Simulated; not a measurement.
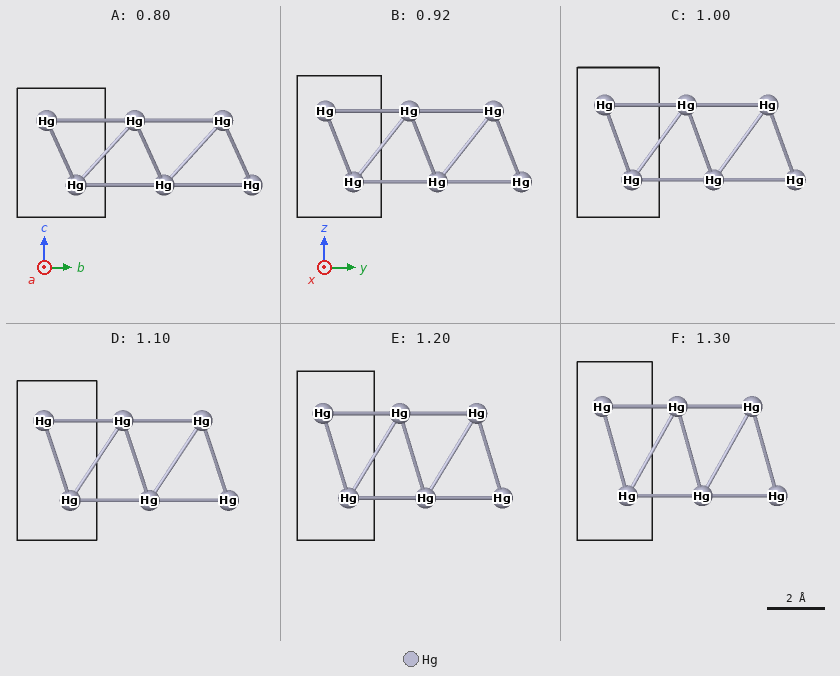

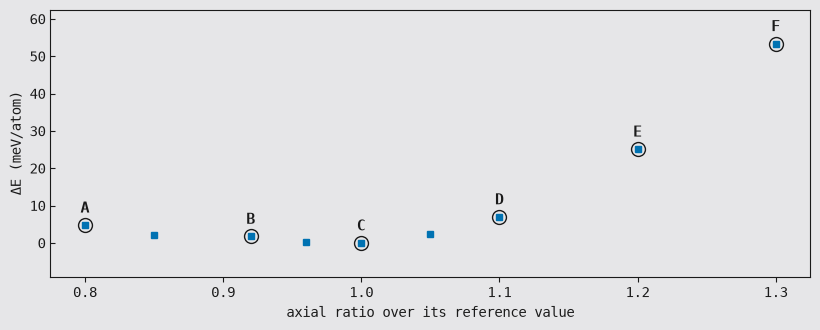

Energy scan for crystalline Hg (P6_3/mmc), in which the ratio of the cell's length along z to its lengths across, counted as 1 for the reference, is changed at fixed volume (a c/a path), with the atoms kept at their fractional coordinates. x, y and z are the Cartesian axes of the input. The lettered frames are marked on the plot. The picture is a ball-and-stick view of the cell of the calculation, repeated 2 × 3 × 1 with one cell outlined, seen along the a axis.

Level of theory: DFT PBE+D3(BJ), scalar-relativistic, plane waves, PAW. Settings: plane-wave cutoff 420 eV; k-point mesh 24 × 24 × 12; occupations gaussian; smearing width 0.15 eV; no spin polarisation. Energies (free energies at the smearing named) are counted from the relaxed crystal.

Q: Describe the profile.

A: The lowest computed point lies at the relative ratio 1.00 (0.0 meV/atom). The distortion keeps the space group P6_3/mmc. At the relative ratio 1.30 the cell of the drawing goes a 3.343 → 3.063 Å, b 3.343 → 3.063 Å, c 5.306 → 6.320 Å.

The computed points:

```tsv
axial ratio over its reference value	ΔE (meV/atom)
0.80	4.8
0.85	2.0
0.92	1.8
0.96	0.3
1.00	0.0
1.05	2.3
1.10	7.0
1.20	25.1
1.30	53.4
```

Run times: 9 of the runs behind this (PBE+D3(BJ) single point; inputs of 2 atoms) took 20 to 23 s of wall time each (median 21 s), on one thread of Arm Neoverse V1. Launch command: `dft run input.yaml --threads 1 --pin off --max-ram 2560MiB --backend cpu --events-out ev --progress --plain --runs-dir out`. The hosts were shared, so the times are rough. The program was a development build.
